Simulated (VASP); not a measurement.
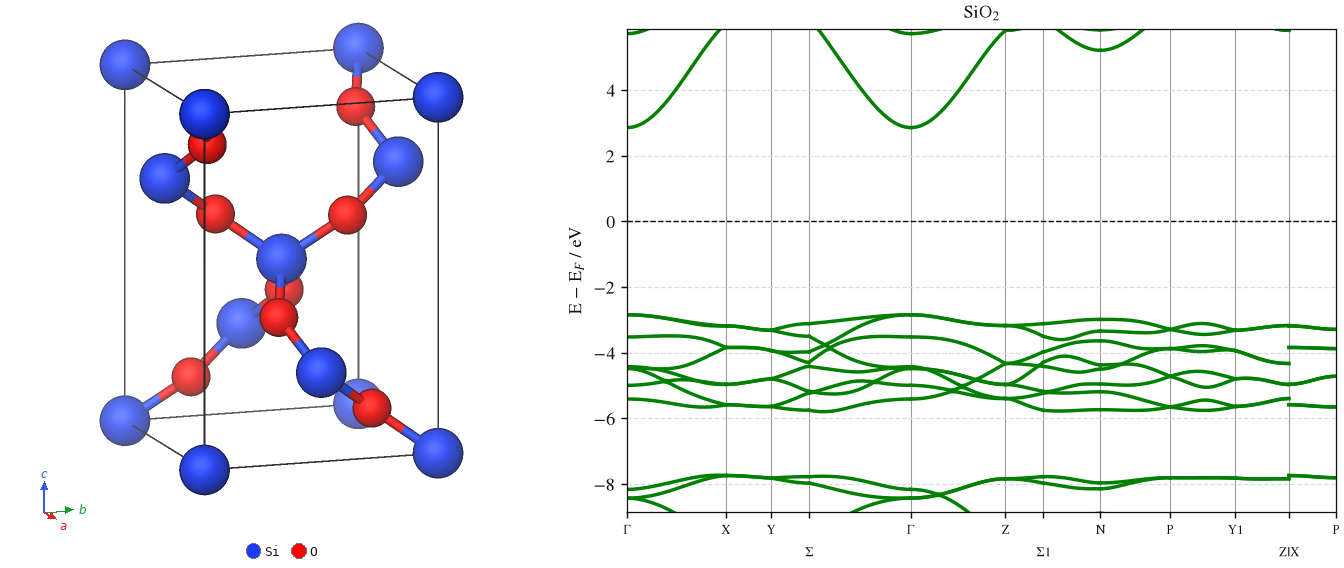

Band structure, beside the structure. Energies are counted from the Fermi level, put mid-gap where there is a gap.

System: SiO$_{2}$, space group I-42d, 6 atoms in the primitive cell.

Space group I-42d (No. 122). a = 4.955 Å, b = 4.955 Å, c = 7.311 Å, α = 90.00°, β = 90.00°, γ = 90.00°
```
atom  site  symmetry       x       y       z
  Si    4a      -4..  0.0000  0.5000  0.2500
   O    8d       .2.  0.9032  0.7500  0.1250
```

Method: LDA, VASP PAW LDA potentials, release 64 (Si, O), no spin polarisation, no spin-orbit coupling, 8×8×8 k mesh, 520 eV cutoff, Gaussian smearing of 0.02 eV (VASP 6.6.1).

**Read off the fundamental gap and say whether it is direct.**

An insulator. The gap along this path is 5.70 eV and direct: both edges lie at Γ.

**How many bands meet at the valence-band top?**

Two bands meet at the valence-band top at Γ: it is doubly degenerate (spin aside).

**What are the direct gaps at N and Γ?**

The direct gaps are 8.19 eV at N and 5.70 eV at Γ.

LDA, GGA and most meta-GGA functionals understate gaps. The usual form of SiO2 is α-quartz. In reduced coordinates of the cell that was run, X is (0, 0, 0.5), Y is (−0.23, 0.23, 0.5), Σ is (−0.365, 0.365, 0.365), Z is (0.5, 0.5, −0.5), Σ1 is (0.365, 0.635, −0.365), N is (0, 0.5, 0), P is (0.25, 0.25, 0.25) and Y1 is (0.5, 0.5, −0.23).

Time and hardware: the LDA band structure behind this (6 atoms in its input) needed 1.9 min (wall time) on 2 MPI ranks of Intel Xeon 6975P-C (Granite Rapids). Launch command: `mpirun -np 2 vasp_std > vasp.out`. The host was shared with other jobs.
